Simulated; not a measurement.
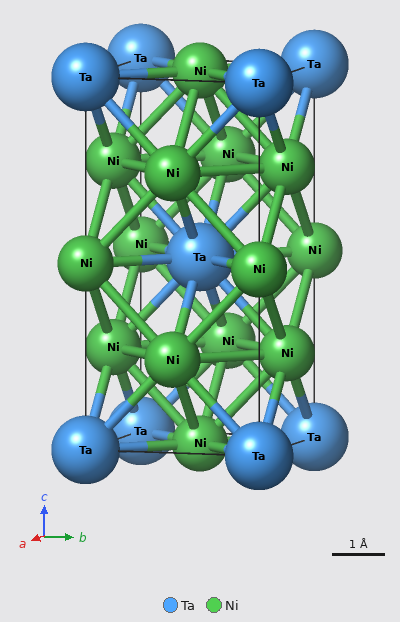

Figure 1. The structure as given in the input (ball-and-stick view of the cell 2 times as large as that of the calculation, set on its symmetry axes, seen slightly off an axis). An atom can appear more than once, as a periodic image. Near neighbours in the periodic cell (some may lie outside the picture): Ta has 12 Ni at 2.49 to 2.52 Å; Ni has 8 Ni at 2.49 to 2.52 Å and 4 Ta at 2.49 to 2.52 Å.

**Geometry relaxation, with input and output: TaNi$_{3}$**

System: TaNi$_{3}$ (I4/mmm, 4 atoms in the cell).
Method: DFT PBEsol, scalar-relativistic, plane waves, PAW, no spin polarisation.

The structure derives from an entry of the Crystallography Open Database. It belongs to a series of runs on one base structure; here: volume × 0.94, shape and atoms relaxed.

**Input file**
```yaml
crystal:
  lattice:
    - [-1.7578988695, 1.7578988695, 3.6202738654]
    - [1.7578988695, -1.7578988695, 3.6202738654]
    - [1.7578988695, 1.7578988695, -3.6202738654]
  atoms:
    - { symbol: Ta, position: [0.0, 0.0, 0.0] }
    - { symbol: Ni, position: [0.75, 0.25, 0.5] }
    - { symbol: Ni, position: [0.25, 0.75, 0.5] }
    - { symbol: Ni, position: [0.5, 0.5, 0.0] }
basis:
  ecutwfc: 420
kpoints:
  mp_grid: { grid: [16, 16, 16] }
hamiltonian:
  xc: pbesol
scf:
  occupations: { method: gaussian, width: 0.1 }
output:
  forces: true
  stress: true
  eigenvalues: true
  write_density: true
  write_potential: true
  elf: true
  volumetric_format: npy
relax:
  adjacent_minimum: "off"
  f_tol: 0.01
  max_steps: 30
  cell: { stress_tol: 0.1, fix: [volume] }
```

Command:
```bash
dft run input.yaml --threads 1 --pin off --max-ram 2560MiB --backend cpu --events-out ev --progress --plain --runs-dir out
```

**Log**
```
Engine: dft, x86_64-unknown-linux-gnu
Pseudopotentials: kind: paw
Pseudopotential: Ta, paw, valence charge 13, recommended cutoff 420 eV (normal), Ta.paw
Pseudopotential: Ni, paw, valence charge 18, recommended cutoff 420 eV (normal), Ni.paw
Functional definition: PBEsol
  exchange = pbesol_x
  correlation = pbesol_c
Crystal: 4 atoms, lattice volume = 44.750 Å³
Basis set: ecut = 420 eV, 869 PW (Γ), exchange–correlation on 60×60×60 points (8 copies of the dense FFT grid, shifted against one another)
Bands: 41, of which v1, the nominal top of the filled ones, is band 34 counted from 1 (33 counted from 0)
Symmetry: 16 space group operations
Space group: I4/mmm (ITA 139), of the structure as read, at distance tolerance 3.6e-5 Å
k-points: 349 of 4096
Non-local potential: Ta, projectors of the file, l = 0: 3, l = 1: 2, l = 2: 2, l = 3: 1
Non-local potential: Ni, projectors of the file, l = 0: 3, l = 1: 2, l = 2: 3, l = 3: 1
PAW form: soft (Blöchl's): semilocal exchange-correlation on the pseudo side does not see the compensation charge
PAW frozen core: Ta, regenerated for the run's functional, and the local potential with it (the file was generated under x = pbe(κ = 0.804, μ = 0.2195149727645171), c = pbe(β = 0.06672455060314922))
PAW frozen core: Ni, regenerated for the run's functional, and the local potential with it (the file was generated under x = pbe(κ = 0.804, μ = 0.2195149727645171), c = pbe(β = 0.06672455060314922))
PAW one-centre angular grid: Ta, 590 points (default); XC on 64 Gauss nodes
PAW one-centre angular grid: Ni, 590 points (default); XC on 64 Gauss nodes
Initial density: superposition of atomic densities (neutral atoms: chi_scale 0, normalization atom), corrected by the library's trained network
Initial wavefunctions: pseudopotential atomic-orbital guess
Functional: x = pbesol(κ = 0.804, μ = 0.12345679012345678), c = pbesol(β = 0.046)
SCF iter   1: F=—  HF=-27222.847052 eV  |F-HF|=—  |Δ(HF+E_count)|=         —  Δρ=2.14e-2  dr2=1.17e-1  ethr=1.77e-3  ⟨swp⟩=5.4  Hψ=46131  notcnv=0
preconditioner: auto → Kerker (q_TF=auto, 2.918 Å⁻¹)  [metal: Δε(μ)=0.011 eV  Ē_g=11.499 eV  σ=0.100 eV  W_gap=0.06  n_scr=14 (ndim 8)  ℏωp=35.5 eV  f_vac=0.000  D(μ)=1.31/eV (n_scr^D=10)]
SCF iter   2: F=—  HF=-27222.832130 eV  |F-HF|=—  |Δ(HF+E_count)|=   1.49e-2  Δρ=5.36e-3  dr2=8.34e-3  ethr=1.75e-4  ⟨swp⟩=2.9  Hψ=29047  notcnv=0  defer=517
SCF iter   3: F=—  HF=-27222.831172 eV  |F-HF|=—  |Δ(HF+E_count)|=   9.58e-4  Δρ=1.42e-3  dr2=7.88e-4  ethr=1.24e-5  ⟨swp⟩=1.1  Hψ=14039  notcnv=0  defer=517
SCF iter   4: F=—  HF=-27222.831041 eV  |F-HF|=—  |Δ(HF+E_count)|=   1.31e-4  Δρ=2.16e-4  dr2=2.74e-5  ethr=1.18e-6  ⟨swp⟩=2.2  Hψ=19347  notcnv=0  defer=517
SCF iter   5: F=—  HF=-27222.831045 eV  |F-HF|=—  |Δ(HF+E_count)|=   4.30e-6  Δρ=7.10e-5  dr2=2.06e-6  ethr=4.09e-8  ⟨swp⟩=2.0  Hψ=21122  notcnv=0  defer=517
SCF iter   6: F=—  HF=-27222.831045 eV  |F-HF|=—  |Δ(HF+E_count)|=   3.45e-7  Δρ=4.35e-5  dr2=9.19e-7  ethr=3.07e-9  ⟨swp⟩=2.0  Hψ=23231  notcnv=0  defer=517
SCF iter   7: F=-27222.831045 eV  HF=-27222.831045 eV  |F-HF|=3.56e-8  |Δ(HF+E_count)|=   1.16e-7  Δρ=1.14e-5  dr2=3.79e-8  ethr=1.49e-10  ⟨swp⟩=11.0  Hψ=102596  notcnv=0
SCF 1 converged in 7 iterations: F = -27222.831045 eV  dr2 = 3.79e-8
  greatest PAW one-centre occupation: 1.001 electrons in one spin orbital (limit 2), on the Ni atom at site 3 (counted from 0), in its partial waves of l = 1
relax step   1: F+E_penalty+E_count = -27222.83104488 eV  Δ(F+E_penalty+E_count) = +0.000e0 eV  max|allowed force component| = 3.816e-17 eV/Å  Δτ_max = 0.0000 Å  P = +17.507 GPa  Ω = 44.750 Å³  fix = [volume]  reactions: volume +17.507 GPa  (7 SCF iters, dr2 threshold 1.00e-7 eV, accepted)
Initial density: handed on by an earlier stage of this run
Initial wavefunctions: those handed on with the density
iter 1 solved again at ethr=5.25e-10 eV; its pass at ethr=3.10e-3 eV (dr2=3.52e-7 eV) is discarded
SCF iter   1: F=—  HF=-27222.831056 eV  |F-HF|=—  |Δ(HF+E_count)|=         —  Δρ=4.88e-5  dr2=3.99e-7  ethr=5.25e-10  ⟨swp⟩=3.0  Hψ=69916  notcnv=0
preconditioner: auto → Kerker (q_TF=auto, 2.918 Å⁻¹)  [metal: Δε(μ)=0.013 eV  Ē_g=11.521 eV  σ=0.100 eV  W_gap=0.07  n_scr=14 (ndim 8)  ℏωp=35.5 eV  f_vac=0.000  D(μ)=1.29/eV (n_scr^D=10)]
SCF iter   2: F=—  HF=-27222.831056 eV  |F-HF|=—  |Δ(HF+E_count)|=   3.39e-7  Δρ=2.29e-5  dr2=9.82e-8  ethr=5.25e-10  ⟨swp⟩=1.1  Hψ=14334  notcnv=0
iter 3 did not close the SCF: its close was put off for the readings that it lacked (scf_convergence_deferred on its scf_iter line)
SCF iter   3: F=-27222.831056 eV  HF=-27222.831056 eV  |F-HF|=4.73e-9  |Δ(HF+E_count)|=   2.12e-8  Δρ=5.31e-6  dr2=9.24e-9  ethr=1.47e-10  ⟨swp⟩=1.0  Hψ=14322  notcnv=0
iter 4 did not close the SCF: its close was put off for the readings that it lacked (scf_convergence_deferred on its scf_iter line)
SCF iter   4: F=-27222.831056 eV  HF=-27222.831056 eV  |F-HF|=1.52e-9  |Δ(HF+E_count)|=   1.37e-9  Δρ=2.16e-6  dr2=1.77e-9  ethr=1.38e-11  ⟨swp⟩=2.0  Hψ=19120  notcnv=0
iter 5 did not close the SCF: its close was put off for the readings that it lacked (scf_convergence_deferred on its scf_iter line)
SCF iter   5: F=-27222.831056 eV  HF=-27222.831056 eV  |F-HF|=8.00e-11  |Δ(HF+E_count)|=  2.00e-10  Δρ=4.09e-7  dr2=8.30e-11  ethr=2.64e-12  ⟨swp⟩=1.3  Hψ=15828  notcnv=0
SCF iter   6: F=-27222.831056 eV  HF=-27222.831056 eV  |F-HF|=7.28e-12  |Δ(HF+E_count)|=  1.09e-11  Δρ=1.52e-7  dr2=8.33e-12  ethr=1.00e-12  ⟨swp⟩=5.0  Hψ=74166  notcnv=0
SCF 2 converged in 6 iterations: F = -27222.831056 eV  dr2 = 8.33e-12
relax step   2: F+E_penalty+E_count = -27222.83105553 eV  Δ(F+E_penalty+E_count) = -1.065e-5 eV  max|allowed force component| = 4.857e-17 eV/Å  Δτ_max = 0.0000 Å  P = +17.506 GPa  Ω = 44.750 Å³  energy of the carried Pulay correction = -1.674e-10 eV  fix = [volume]  reactions: volume +17.506 GPa  (6 SCF iters, accepted)
Initial wavefunctions: pseudopotential atomic-orbital guess (no wavefunctions were taken with the density)
iter 1 solved again at ethr=8.89e-8 eV; its pass at ethr=3.10e-3 eV (dr2=5.96e-5 eV) is discarded
SCF iter   1: F=—  HF=-27222.831055 eV  |F-HF|=—  |Δ(HF+E_count)|=         —  Δρ=3.11e-6  dr2=2.20e-9  ethr=8.89e-8  ⟨swp⟩=3.1  Hψ=87130  notcnv=0
eigensolver tolerance schedule: the retry pair's looser diagonalisation over-reported the residual by 27043.46 of it (diagonalisation noise at 3.45 of the residual, at the tolerance the schedule requests for it); recorded, not acted on — ethr = c·dr2/N_el stays at c = 1.0e-1
SCF iter   2: F=—  HF=-27222.831054 eV  |F-HF|=—  |Δ(HF+E_count)|=   4.59e-7  Δρ=2.39e-6  dr2=1.37e-9  ethr=3.29e-12  ⟨swp⟩=3.2  Hψ=37875  notcnv=0
SCF iter   3: F=—  HF=-27222.831054 eV  |F-HF|=—  |Δ(HF+E_count)|=  1.67e-10  Δρ=1.30e-6  dr2=3.95e-10  ethr=2.04e-12  ⟨swp⟩=1.0  Hψ=14309  notcnv=0
iter 4 did not close the SCF: its close was put off for the readings that it lacked (scf_convergence_deferred on its scf_iter line)
SCF iter   4: F=-27222.831054 eV  HF=-27222.831054 eV  |F-HF|=1.09e-11  |Δ(HF+E_count)|=  6.91e-11  Δρ=2.92e-7  dr2=1.61e-11  ethr=1.00e-12  ⟨swp⟩=1.0  Hψ=14400  notcnv=0
iter 5 did not close the SCF: its close was put off for the readings that it lacked (scf_convergence_deferred on its scf_iter line)
SCF iter   5: F=-27222.831054 eV  HF=-27222.831054 eV  |F-HF|=7.28e-12  |Δ(HF+E_count)|=  1.09e-11  Δρ=8.89e-8  dr2=2.21e-12  ethr=1.00e-12  ⟨swp⟩=1.0  Hψ=14309  notcnv=0
iter 6 did not close the SCF: its close was put off for the readings that it lacked (scf_convergence_deferred on its scf_iter line)
SCF iter   6: F=-27222.831054 eV  HF=-27222.831054 eV  |F-HF|=0.00e0  |Δ(HF+E_count)|=  7.28e-12  Δρ=1.04e-7  dr2=2.83e-12  ethr=1.00e-12  ⟨swp⟩=1.0  Hψ=14309  notcnv=0
iter 7 did not close the SCF: its close was put off for the readings that it lacked (scf_convergence_deferred on its scf_iter line)
SCF iter   7: F=-27222.831054 eV  HF=-27222.831054 eV  |F-HF|=3.64e-12  |Δ(HF+E_count)|=  3.64e-12  Δρ=8.39e-8  dr2=1.68e-12  ethr=1.00e-12  ⟨swp⟩=1.0  Hψ=14309  notcnv=0
SCF iter   8: F=-27222.831054 eV  HF=-27222.831054 eV  |F-HF|=3.64e-12  |Δ(HF+E_count)|=    0.00e0  Δρ=5.49e-8  dr2=7.16e-13  ethr=1.00e-12  ⟨swp⟩=3.0  Hψ=53291  notcnv=0
SCF 3 converged in 8 iterations: F = -27222.831054 eV  dr2 = 7.16e-13
relax step   3: F+E_penalty+E_count = -27222.83105430 eV  Δ(F+E_penalty+E_count) = +1.232e-6 eV  max|allowed force component| = 6.939e-18 eV/Å  Δτ_max = 0.0000 Å  P = +17.506 GPa  Ω = 44.750 Å³  fix = [volume]  reactions: volume +17.506 GPa  stress off target by 5.32e-2 GPa on what of the cell is left free  SCF on the basis re-selected at this cell (its energy is not comparable with the rows above)  (8 SCF iters)
```

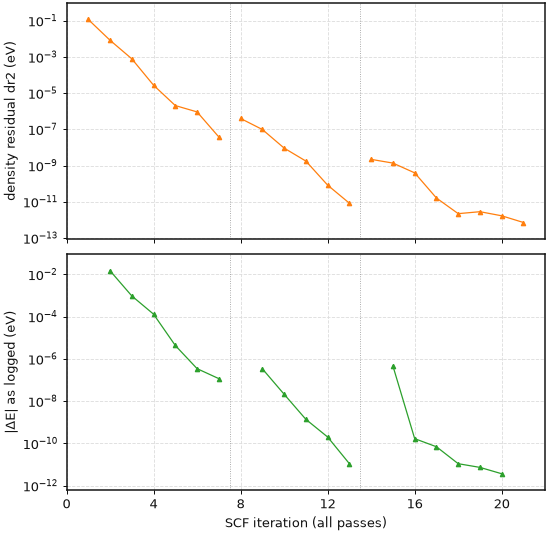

Figure 2. Convergence of the self-consistent field: density residual dr2 and size of the energy change against the SCF iteration. The dotted lines part the SCF passes of the relaxation: geometry steps, rejected trials and re-solves on a re-selected basis. The passes take 7, 6 and 8 iterations.

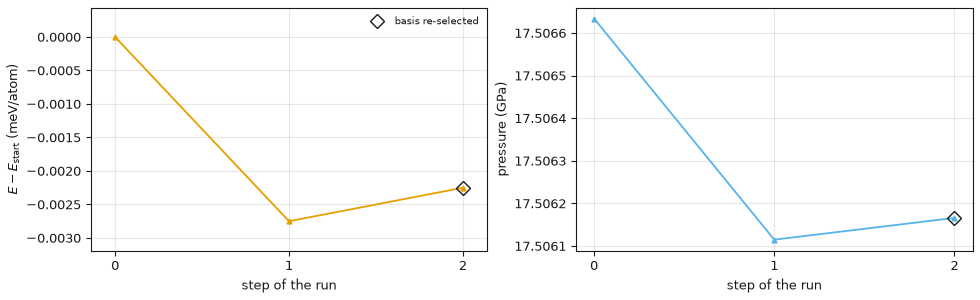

Figure 3. Progress of the relaxation, step by step (the first geometry is step 0 here and step 1 in the log). The energy falls by next to nothing (0.0 meV per atom) in 1 geometry step. All forces vanish by symmetry, so only the cell relaxes. The pressure goes from 17.51 to 17.51 GPa. The atoms keep their places relative to the cell (all moves are under 0.005 Å). The space group stays I4/mmm (No. 139). A last SCF at the same geometry on a re-selected plane-wave basis shifts the energy by +0.0 meV per atom. (Atoms are counted from 1 in the order of the input.)

```
basis re-selected at this cell: Δ(F+E_penalty+E_count) = +1.232e-6 eV, ΔP = +0.000 GPa vs the last step (what re-selecting the basis moved, of the pressure what is left beyond the Pulay correction that the steps carried, after the strain that the cell walked since its last selection, with what the two solves' SCF thresholds leave and, on support functions, any second-order correction that the steps lacked; it is no measure of the basis error at this ecutwfc). This SCF's stress stands 5.32e-2 GPa from its target on what of the cell is left free (relax.cell.stress_tol is 1.00e-1 GPa) and its largest allowed force component is 6.94e-18 eV/Å (relax.f_tol is 1.00e-2 eV/Å): within both
SCF converged after 8 iterations
Free energy (F): -27222.831054 eV
Harris-Foulkes:  -27222.831054 eV  (|F-HF|=3.64e-12)
Internal energy: -27222.824604 eV  (E = F + TS)
E sigma→0 (E₀):  -27222.827829 eV
Entropy (-TS):   -0.006450 eV (-1.613 meV/atom)
Fermi energy:    21.416133 eV
--- Per-component energies (eV) ---
  E_band       = -776.532253
  E_kinetic    = 1227.877892
  E_local      = -10936.383276  (includes V_loc(G=0)·N_el)
  E_nonlocal   = 1922.527717
  E_hartree    = 4615.276125
  E_xc         = -476.630912
  E_vxc        = -539.998864  (∫ρ·V_xc dr)
  E_paw        = -13054.915823  (= ΣΔE_a)
  E_vpaw       = -1681.109388  (= ΣTr[D̂ρ^β])
  E_aug_tail   = 0.001526  (compensation charges beyond the density's cutoff)
  E_ewald      = -10521.383366
  E_core_change = 0.805513  (= ΣΔE_core)
  E_smearing   = -0.006450  (= −TS)
  E_closure    = 0.000000  (closes the sum)
  Σ components = -27222.831054   (vs F -27222.831054, Δ=0.00e0)
--- Forces (eV/Å), atoms counted from 1 ---
  atom   1  Ta     0.00000000     0.00000000     0.00000000
  atom   2  Ni    -0.00000000     0.00000000     0.00000000
  atom   3  Ni    -0.00000000     0.00000000     0.00000000
  atom   4  Ni    -0.00000000     0.00000000    -0.00000000
  max |Σ_I F_I| component: 2.78e-17 eV/Å
--- Stress (GPa, compression-positive) ---
       17.532769       0.000000       0.000000
        0.000000      17.532769       0.000000
        0.000000       0.000000      17.452961
  P = ⅓ Tr σ = 17.5062 GPa (175.062 kbar)
--- Band table (eV; the first three rows and the last of 349) ---
  k-point 0: bands = ["-81.8142", "-81.7823", "-81.7665", "-46.4375", "-42.4672", "-42.4672", "-42.4117", "-42.3704", "-42.3533", "-42.3533", "-42.2418", "-42.2418", "-42.1340", "-13.0257", "-13.0171", "-13.0171", "11.6246", "15.8571", "16.4604", "16.7230", "17.5414", "18.2313", "18.2313", "18.4360", "18.4360", "18.8785", "19.2304", "19.2304", "19.7462", "20.0163", "20.4195", "21.0859", "22.6390", "22.6526", "22.8537", "22.8537", "23.5878", "25.5989", "29.6568", "29.6568", "30.5389"]
  k-point 1: bands = ["-81.8138", "-81.7822", "-81.7670", "-46.4376", "-42.4684", "-42.4669", "-42.4108", "-42.3695", "-42.3542", "-42.3488", "-42.2463", "-42.2415", "-42.1341", "-13.0254", "-13.0238", "-13.0207", "11.7485", "15.9368", "16.5502", "16.7740", "17.5856", "18.0955", "18.2900", "18.3595", "18.4754", "18.9126", "19.1948", "19.2403", "19.7679", "20.0192", "20.3892", "21.0211", "22.0963", "22.5403", "22.6696", "22.8388", "24.4326", "25.1736", "29.6572", "29.7414", "30.6035"]
  k-point 2: bands = ["-81.8129", "-81.7818", "-81.7682", "-46.4378", "-42.4720", "-42.4662", "-42.4079", "-42.3673", "-42.3568", "-42.3360", "-42.2593", "-42.2407", "-42.1345", "-13.0417", "-13.0312", "-13.0248", "12.1114", "16.1599", "16.8127", "16.9201", "17.7165", "17.7382", "18.1452", "18.4487", "18.5913", "19.0022", "19.1069", "19.2880", "19.7609", "20.0189", "20.3039", "20.8837", "21.1708", "22.2789", "22.6909", "22.7959", "24.2605", "25.5851", "29.5390", "29.5477", "29.9064"]
  k-point 348: bands = ["-81.8065", "-81.7900", "-81.7666", "-46.4424", "-42.4771", "-42.4771", "-42.3875", "-42.3686", "-42.3407", "-42.3407", "-42.2444", "-42.2444", "-42.1523", "-13.0570", "-13.0146", "-13.0146", "14.2027", "15.1295", "15.3697", "16.4558", "16.7537", "16.7537", "17.6111", "17.9289", "19.1794", "19.7762", "19.7959", "19.7959", "20.3703", "20.3703", "20.5094", "20.5681", "21.0848", "23.2836", "24.1975", "24.2002", "24.2002", "24.7044", "24.7044", "25.3907", "32.8019"]
--- Relaxed structure (2 steps of the walk, 2 accepted, 1 SCFs on fresh bases) ---
  F+E_penalty+E_count = -27222.83105430 eV   max|allowed force component| = 6.939e-18 eV/Å   (the final SCF, on the basis selected at the relaxed cell)
  cell:  # Å, volume = 44.7496 Å³
    - [-1.7581598150922413, 1.7581598150922413, 3.6191993050623945]
    - [1.7581598150922413, -1.7581598150922413, 3.6191993050623945]
    - [1.7581598150922413, 1.7581598150922413, -3.6191993050623945]
  atoms:
    - { symbol: Ta, position: [8.559268085088942e-37, -6.847414468071154e-36, -5.9914876595622594e-36] }
    - { symbol: Ni, position: [0.75, 0.24999999999999997, 0.5] }
    - { symbol: Ni, position: [0.24999999999999997, 0.75, 0.5] }
    - { symbol: Ni, position: [0.49999999999999994, 0.49999999999999994, -5.9914876595622594e-36] }
```

**Trajectory as extended XYZ (Å, eV, eV/Å), 3 frames, from step=1 to step=3**
```
4
Lattice="-1.7579 1.7579 3.6203 1.7579 -1.7579 3.6203 1.7579 1.7579 -3.6203" Properties=species:S:1:pos:R:3:forces:R:3 step=1 energy=-27222.83104 pressure_GPa=17.51
Ta    0.0000    0.0000    0.0000    0.0000   0.0000   0.0000
Ni    0.0000    1.7579    1.8101    0.0000   0.0000   0.0000
Ni    1.7579    0.0000    1.8101    0.0000   0.0000   0.0000
Ni    0.0000    0.0000    3.6203    0.0000   0.0000   0.0000
4
Lattice="-1.7582 1.7582 3.6192 1.7582 -1.7582 3.6192 1.7582 1.7582 -3.6192" Properties=species:S:1:pos:R:3:forces:R:3 step=2 energy=-27222.83106 pressure_GPa=17.51
Ta    0.0000    0.0000    0.0000    0.0000   0.0000   0.0000
Ni    0.0000    1.7582    1.8096    0.0000   0.0000   0.0000
Ni    1.7582    0.0000    1.8096    0.0000   0.0000   0.0000
Ni    0.0000    0.0000    3.6192    0.0000   0.0000   0.0000
4
Lattice="-1.7582 1.7582 3.6192 1.7582 -1.7582 3.6192 1.7582 1.7582 -3.6192" Properties=species:S:1:pos:R:3:forces:R:3 step=3 energy=-27222.83105 pressure_GPa=17.51
Ta    0.0000    0.0000    0.0000    0.0000   0.0000   0.0000
Ni    0.0000    1.7582    1.8096    0.0000   0.0000   0.0000
Ni    1.7582    0.0000    1.8096    0.0000   0.0000   0.0000
Ni    0.0000    0.0000    3.6192    0.0000   0.0000   0.0000
```

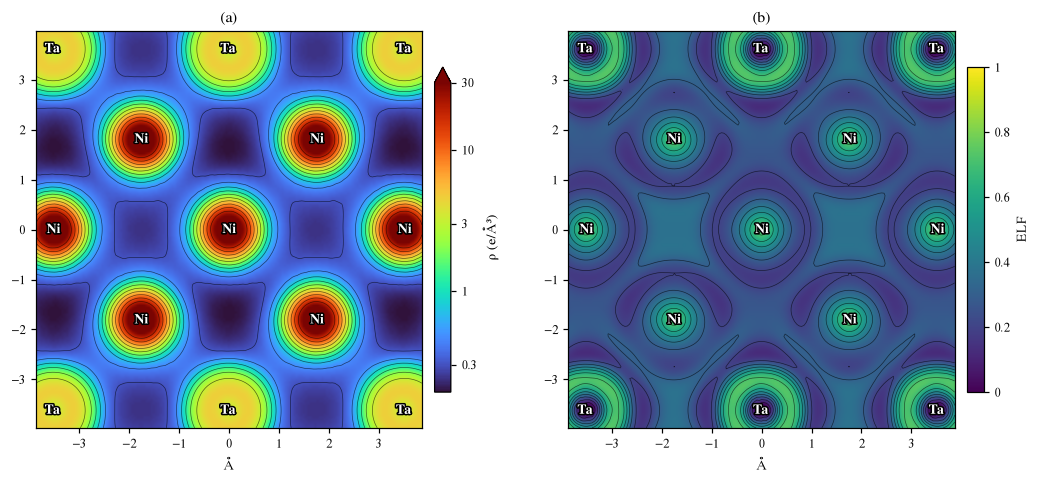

Figure 4. (a) valence electron density; (b) ELF on the (100) plane of the conventional cell. The section cuts through Ta and Ni sites. Away from the nuclei the density in this plane falls to 0.19 e/Å³ at its lowest. The strong features right at Ta and Ni lie inside the PAW spheres (semicore, d or f shells) and say nothing about bonding. The plotted fields are those of the smooth pseudo-waves, so they aren't physical inside the PAW spheres.

**Summary**

```csv
quantity,value
outcome,converged
space group (tolerance 0.01 Å),I4/mmm (139)
electrons treated,67
free energy,−27222.8311 eV
Fermi energy,21.416 eV
gap on the k-point mesh,none (metallic)
pressure,17.51 GPa
final volume,44.75 Å³
largest force (length of the vector) at the end,under 0.001 eV/Å
final cell,"a = 4.391 Å, b = 4.391 Å, c = 4.391 Å, α = 132.79°, β = 132.79°, γ = 68.98°"
hardware,"1 thread of AMD EPYC (Zen 5), 16 GiB of memory available, shared host"
wall time,40 s
peak memory,0.76 GiB
```

**Remarks**

The run has no spin polarisation, so a magnetic state may lie lower. Spin–orbit coupling is left out, which matters for Ta. The cell is under a pressure of 17.5 GPa at this level, so it is not at its volume of zero pressure.
